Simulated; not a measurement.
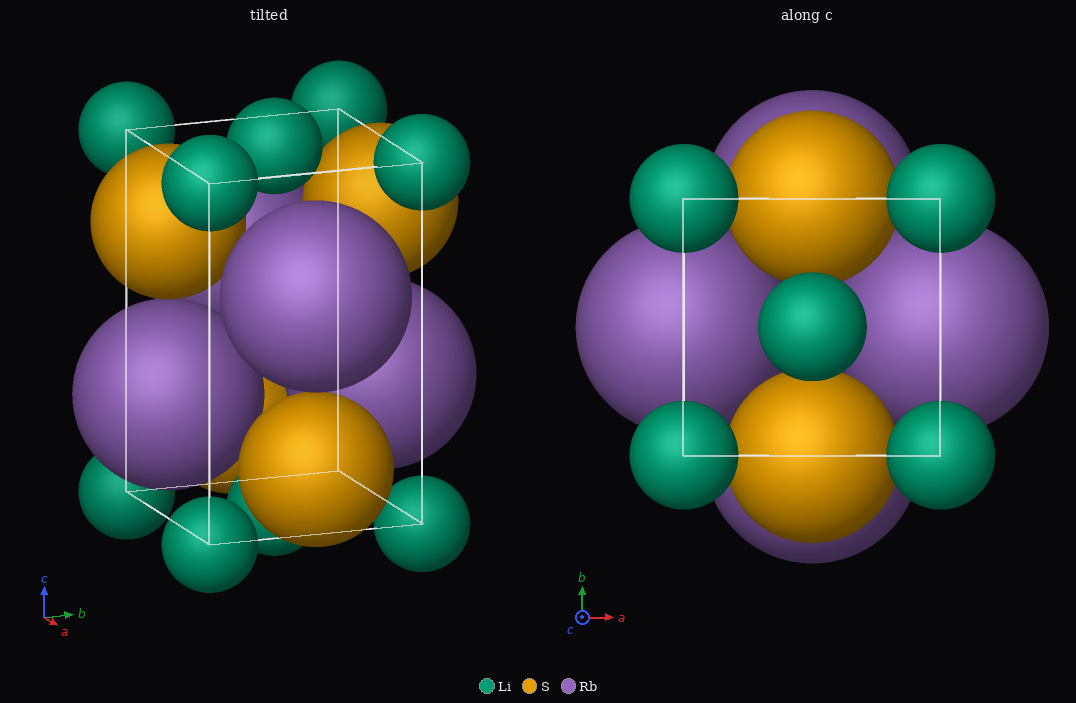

This space-filling model is shown slightly off an axis and along the c axis. Thin lines show the conventional unit cell, with boundary atoms drawn in all their periodic places. Cell: a = 4.39 Å, b = 4.39 Å, c = 7.19 Å, α = 90.00°, β = 90.00°, γ = 90.00°.

Shown is a structure as deposited in the Crystallography Open Database, scaled to 97.5 % of the listed volume, as it stood before any relaxation. It went into a calculation with the program.

In words:

Answer. The formula is RbLiS. It is primitive tetragonal, space group P4/nmm (No. 129). It belongs to the family called PbFCl type. Atoms per cell: 6 (2 Rb, 2 Li, 2 S). Li is coordinated by four S in a distorted tetrahedral arrangement at about 2.5 Å. S is linked to six Rb and four Li (about 3.3 to 3.8 Å to Rb, 2.5 Å to Li).

The calculation used DFT, PAW plane waves, PBE, with a cutoff energy of 420 eV, 6×6×4 k-points, cold smearing of 0.13 eV, no spin polarisation.

Is the electronic structure metallic or gapped?

Answer. A semiconductor at this level, with a gap of 3.00 eV on the k-mesh.

What charge does Bader's analysis assign to each element?

Answer. Rb +0.73 e; Li +0.86 e; S -1.60 e.

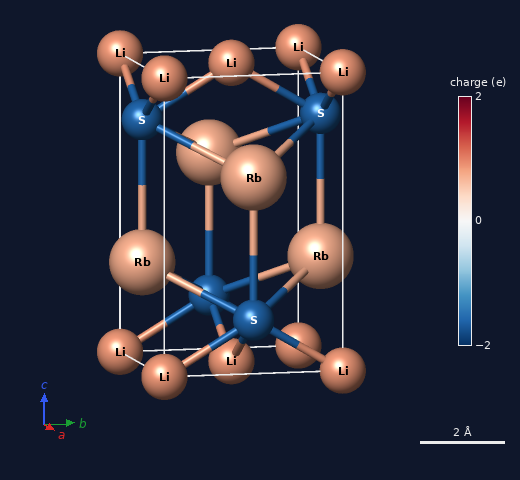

The atoms coloured by those charges. The run's cell of 6 atoms is drawn.

Does this geometry sit at a stationary point of the energy?

Answer. No. The largest force is 0.13 eV/Å, on S. The pressure is 1.0 GPa, so the cell would expand.

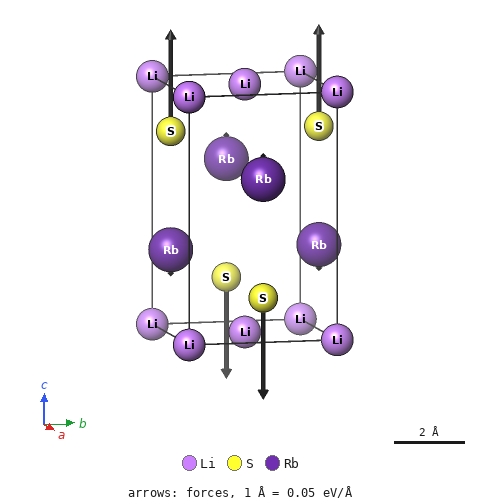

The forces as arrows. The run's cell of 6 atoms is drawn.

Run time: the run behind this (6 atoms in its input) took 40 s of wall time on one thread (processor not recorded). The program was a development build.
